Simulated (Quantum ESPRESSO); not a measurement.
## Energy of AlN along an even scaling of the cell

System: AlN (F-43m, 2 atoms in the cell).
Method: Kohn-Sham DFT of a periodic cell, PBE, SSSP 1.3 efficiency PBE, no spin polarisation (Quantum ESPRESSO 7.5).

The 7 runs differ only in the geometry, by an even scaling of the cell at fixed fractional positions. The structure derives from a Materials Project entry.

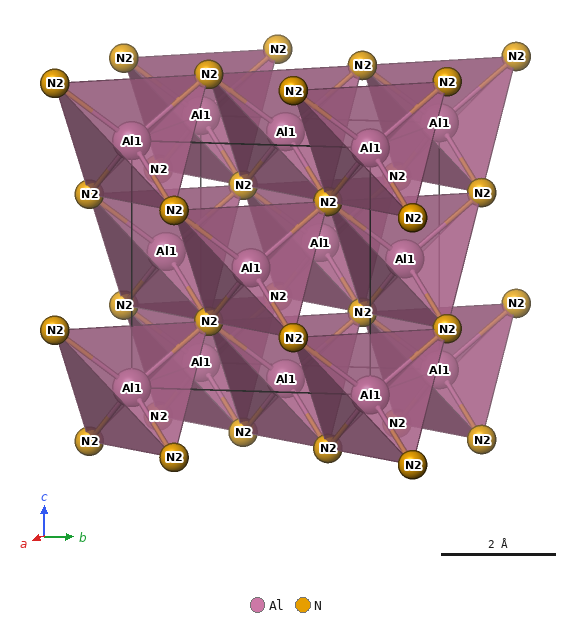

Figure 1. The structure of run 4 (polyhedral view of the cell 4 times as large as that of the calculation, set on its symmetry axes, seen slightly off an axis; polyhedra are completed across the faces of the cell; atoms are numbered from 1 in the order of the input).

### Input file of run 4
```
&CONTROL
  calculation = 'scf'
  prefix = 'pwscf'
  outdir = './tmp'
  pseudo_dir = './pseudo'
  tprnfor = .true.
  tstress = .true.
  disk_io = 'low'
/
&SYSTEM
  ibrav = 0
  nat = 2
  ntyp = 2
  ecutwfc = 60
  ecutrho = 480
  nbnd = 9
  occupations = 'smearing'
  smearing = 'fd'
  degauss = 0.00367493
/
&ELECTRONS
  conv_thr = 4d-10
  electron_maxstep = 120
  mixing_beta = 0.5
/
ATOMIC_SPECIES
Al    26.9815 Al.pbe-n-kjpaw_psl.1.0.0.UPF
N     14.0070 N.pbe-n-radius_5.UPF
CELL_PARAMETERS angstrom
   0.0000000000    2.1839935596    2.1839935596
   2.1839935596    0.0000000000    2.1839935596
   2.1839935596    2.1839935596    0.0000000000
ATOMIC_POSITIONS crystal
Al     0.0000000000    0.0000000000    0.0000000000
N      0.2500000000    0.2500000000    0.2500000000
K_POINTS automatic
10 10 10 0 0 0
```

### File pp_density.in of run 4
```
&INPUTPP
  prefix = 'pwscf'
  outdir = './tmp'
  filplot = 'density.dat'
  plot_num = 0
/
&PLOT
  nfile = 1
  filepp(1) = 'density.dat'
  iflag = 3
  output_format = 6
  fileout = 'density.cube'
/
```

### File pp_potential.in of run 4
```
&INPUTPP
  prefix = 'pwscf'
  outdir = './tmp'
  filplot = 'potential.dat'
  plot_num = 11
/
&PLOT
  nfile = 1
  filepp(1) = 'potential.dat'
  iflag = 3
  output_format = 6
  fileout = 'potential.cube'
/
```

Command:
```bash
OMP_NUM_THREADS=1 pw.x -in pw.in > pw.out
OMP_NUM_THREADS=1 pp.x -in pp_density.in > pp_density.out
OMP_NUM_THREADS=1 pp.x -in pp_potential.in > pp_potential.out
```

Lattice vectors (Å) and fractional positions of run 4:
```
   0.000000    2.183994    2.183994
   2.183994    0.000000    2.183994
   2.183994    2.183994    0.000000
Al  0.000000  0.000000  0.000000
N   0.250000  0.250000  0.250000
```

Run 2 has the same physical settings and fractional positions; its lattice vectors (Å) are:
```
   0.000000    2.154477    2.154477
   2.154477    0.000000    2.154477
   2.154477    2.154477    0.000000
```

### Results, with one run withheld

| run | volume per atom (Å³) | free energy per atom, from the lowest run given (meV) | pressure (GPa) | gap on the mesh (eV) |
| --- | --- | --- | --- | --- |
| 1 | 9.792 | 52.17 | 19.94 | 3.35 |
| 2 | 10.001 | ? | ? | ? |
| 3 | 10.209 | 13.74 | 9.49 | 3.33 |
| 4 | 10.417 | 4.08 | 4.99 | 3.32 |
| 5 | 10.626 | 0.00 | 0.90 | 3.31 |
| 6 | 10.834 | 1.01 | −2.81 | 3.30 |
| 7 | 11.042 | 6.60 | −6.18 | 3.29 |

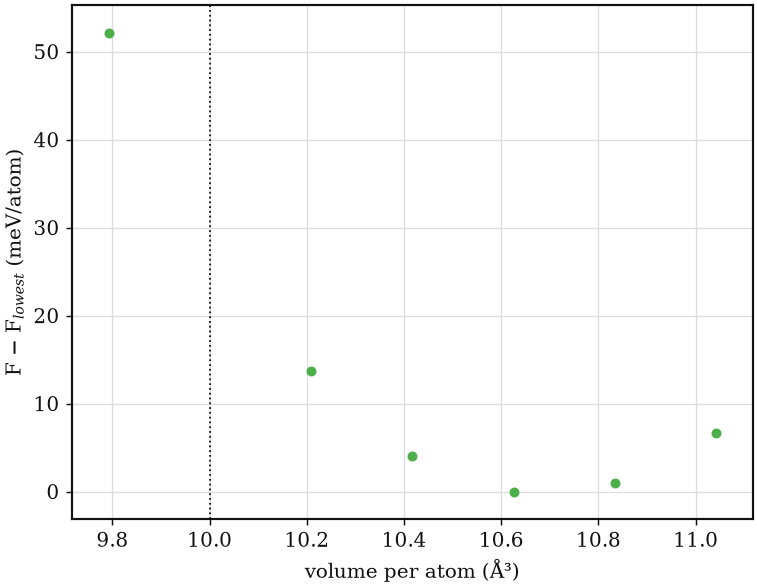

Figure 2. Free energy per atom of the runs given; the dotted line marks run 2.

What should run 2 give?

A cubic polynomial in V^(−2/3) (the Birch–Murnaghan form), fitted to the 6 runs given, misses them by at most 0.01 meV per atom. With x = V^(−2/3) − 0.20891 Å⁻², it reads F = 2.4697 + 1916.6 x + 3.4282e+05 x² − 79828 x³ (meV per atom). At run 2 it gives 29.51 meV per atom, and the run itself gives 29.57. The slope of the fit gives a pressure −dF/dV of 14.67 GPa there, and the run prints 14.46 GPa. The two needn't agree exactly: the fit is approximate, and the printed stress carries an error of its own. The fit has its minimum at 10.686 Å³ per atom, where V d²F/dV² gives 194 GPa: the bulk modulus at this level, since symmetry fixes the shape and the positions. The gap on the mesh goes, without turning, from 3.35 eV in run 1 to 3.29 eV in run 7; run 2 has 3.34 eV. These are gaps of this functional on this mesh, which can miss the band edges; they aren't the measured gap.

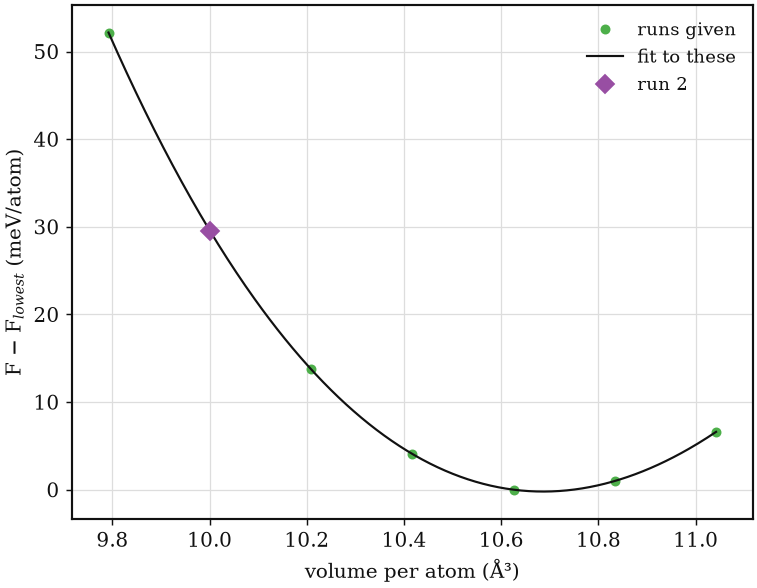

Figure 3. The fit and the withheld run.

### Some lines of the output (run 2)
```
[...]
     total energy              =     -59.87874031 Ry
     total energy              =     -59.88934498 Ry
     total energy              =     -59.88962103 Ry
     total energy              =     -59.88996300 Ry
     total energy              =     -59.89000080 Ry
     total energy              =     -59.88999805 Ry
     total energy              =     -59.88999877 Ry
     total energy              =     -59.88999881 Ry
     total energy              =     -59.88999876 Ry
     the Fermi energy is     9.1897 ev
!    total energy              =     -59.88999877 Ry
     The total energy is F=E-TS. E is the sum of the following terms:
     Computing stress (Cartesian axis) and pressure
          total   stress  (Ry/bohr**3)                   (kbar)     P=      144.57
```

Timing: 7 timed runs behind this (PBE single point; inputs of 2 atoms) took 13 to 16 s of wall time each (median 14 s), on one thread of Intel Xeon Platinum 8581C (Emerald Rapids). The hosts were shared with other jobs, which can slow a run.
